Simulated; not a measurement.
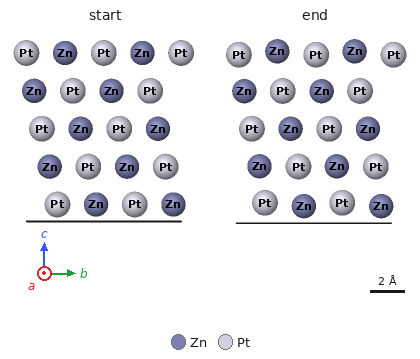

The structure of a slab of composition ZnPt (cut from the P4/mmm phase) before (left) and after (right) a relaxation, at one scale.

A spheres-only model of the 2 × 2 repeat of the cell, outlined in the plane, without the vacuum, seen along the a axis.

The slab is the (1 0 1) face of ZnPt.

Computed with an electronic-structure code, DFT PBE, scalar-relativistic, plane waves, PAW. Settings: plane-wave cutoff 420 eV; k-point mesh 12 × 8 × 1; occupations gaussian; smearing width 0.1 eV; no spin polarisation; dipole correction; atoms relaxed in a fixed cell; force threshold 0.02 eV/Å; at most 60 steps.

Q: What changed between the two?

A: Over 4 geometry steps the energy falls by 97.4 meV per cell of the calculation. The largest force component goes from 0.49 to 0.0039 eV/Å. The largest moves relative to the layer's centre, 0.18 Å, are those of Pt atoms. Largest moves by element: Pt 0.18 Å, Zn 0.16 Å. The cell stays as it was. Near-neighbour distances that change, for instance: Zn–Zn 2.877 → 3.043 Å, Pt–Zn 2.692 → 2.605 Å, Pt–Zn 2.692 → 2.757 Å, Pt–Pt 2.877 → 2.905 Å.

Run time: the PBE relaxation behind this (10 atoms in its input) took 2.2 min of wall time on 4 threads of Arm Neoverse V2, with a peak memory of 1.3 GiB. Command: `dft run input.yaml --threads 4 --pin off --max-ram 10240MiB --backend cpu --events-out ev --progress --plain --runs-dir out`. The host was shared with other jobs. The program was a development build.
